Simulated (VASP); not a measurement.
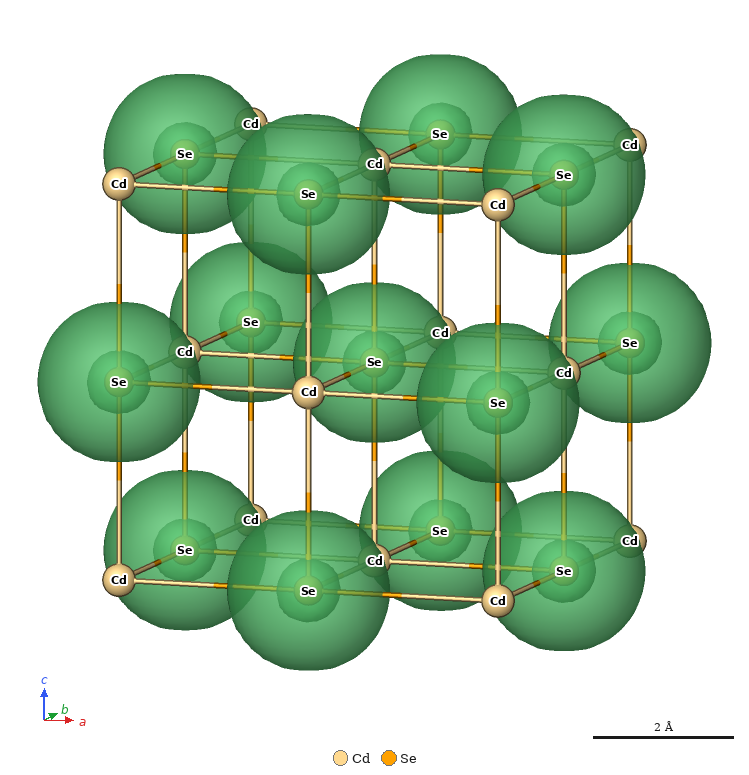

*CdSe. Isosurface of the electron localisation function at 0.75 (green), seen slightly off an axis. Only the valence region is drawn (cores and ρ < 0.01 e/Å³ removed). Sticks mark near contacts.*

Space group Fm-3m; a cell that goes back to a database of computed crystals (as listed there, or changed since), not necessarily the ambient phase; computed pressure about −5 GPa in this cell.

All numbers below come from VASP 6.6.1, Kohn-Sham DFT of a periodic cell, LDA, VASP PAW LDA potentials, recommended.

In a PAW calculation such maps are meaningful between the atoms, not at the nuclei.

Describe the localisation domains.

Answer. The surface consists of four regions wrapped around Se (the valence shell of each), counted in one cell of 8 atoms. Regions shared between cells count once.

Values along some short contacts:
Cd–Se (2.87 Å): the ELF is about 0.30 at the midpoint and 0.15 at its lowest between the atoms.

The LDA single point behind this (2 atoms in its input) took 18 s on one MPI rank of Intel Xeon Platinum 8559C (Emerald Rapids). Command: `mpirun -np 1 vasp_std > vasp.out`. The host was shared with other jobs, which can slow a run.
